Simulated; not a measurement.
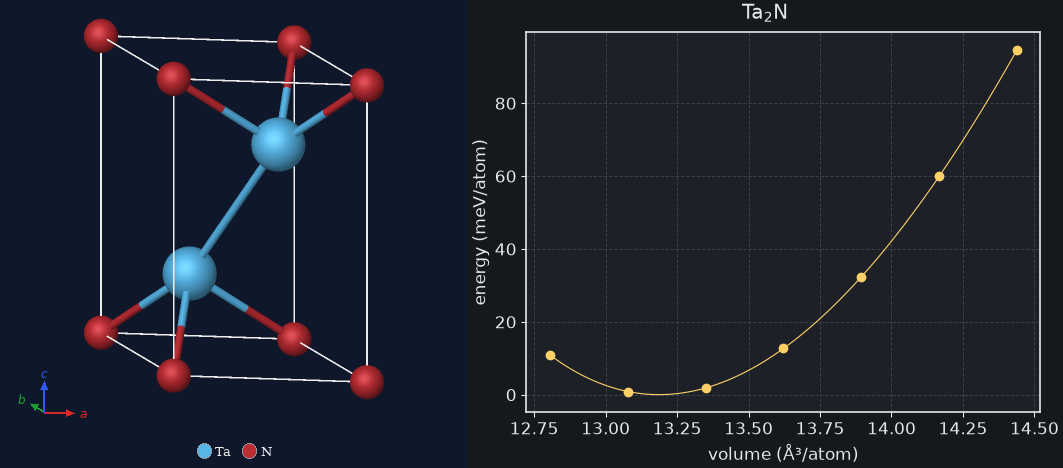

The figure shows the energy against volume for Ta₂N, space group P-3m1 (No. 164). The conventional cell is drawn beside the plot.

Cell as given: a = 3.113 Å, b = 3.113 Å, c = 4.870 Å, α = 90.00°, β = 90.00°, γ = 120.00°; 3 atoms.

Calculation: all-electron LAPW DFT, no spin polarisation; energies at scaled volumes of the given cell, shape and fractions fixed, counted from the fit's minimum, third-order Birch-Murnaghan fit. Level: PBEsol.

k mesh 10×10×6; occupations Fermi–Dirac; smearing width 0.05 eV; potentials all electron LAPW, scalar relativistic; program settings basis error eV/atom 0.002.

Q: Give the fitted equation-of-state parameters.

A: A third-order Birch–Murnaghan fit gives V0 = 13.19 Å³/atom, B0 = 300 GPa and B′ = 4.3.

Note: the atomic fractions, and in a volume scan the shape, are frozen while scaling, which makes layered, chain and framework solids too stiff.

Timing: the PBEsol equation of state behind this (3 atoms in its input) needed 3.6 min of wall time on 2 threads of Arm Neoverse V1. The host was shared with other jobs. The program was a development build.
